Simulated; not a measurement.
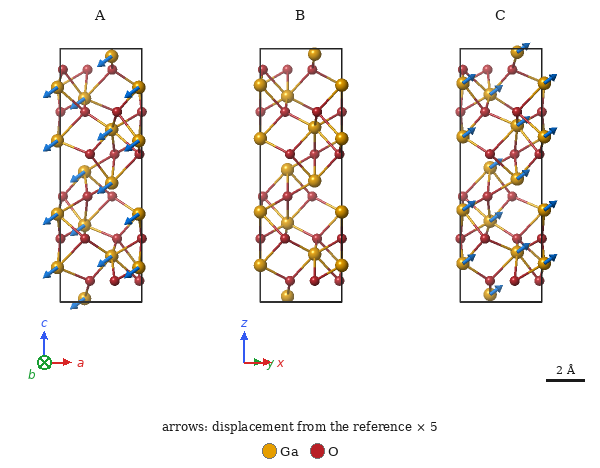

Frames of a one-coordinate scan of solid Ga2O3 (R-3c). The picture is a ball-and-stick view of the conventional cell (3 times the calculation's cell), repeated 1 × 1 × 1 with one cell outlined, seen along the b axis. Blue arrows: displacements from the reference. Lengths and directions refer to the drawn axes.

These are results of an electronic-structure code, DFT r2SCAN, scalar-relativistic, plane waves, PAW, not measurements. Settings: plane-wave cutoff 500 eV; k-point mesh 6 × 6 × 6; occupations gaussian; smearing width 0.05 eV; no spin polarisation. Energies (free energies at the smearing named) are counted from the relaxed crystal.

What is being scanned?

Answer. The whole Ga sublattice is shifted rigidly, along Cartesian [1 1 1], all else fixed. In the frames the displacement is −0.20 Å (A), 0.00 Å (B), 0.175 Å (C). Their energies are 792 meV/cell, 0 meV/cell, 597 meV/cell.

Time and hardware: 8 of the runs behind this (r2SCAN single point; inputs of 10 atoms) took 8.3 to 61 s of wall time each (median 47 s), on 2 threads of virtual AMD Turin (Zen 5). The hosts were shared, so the times are rough. The program was a development build.
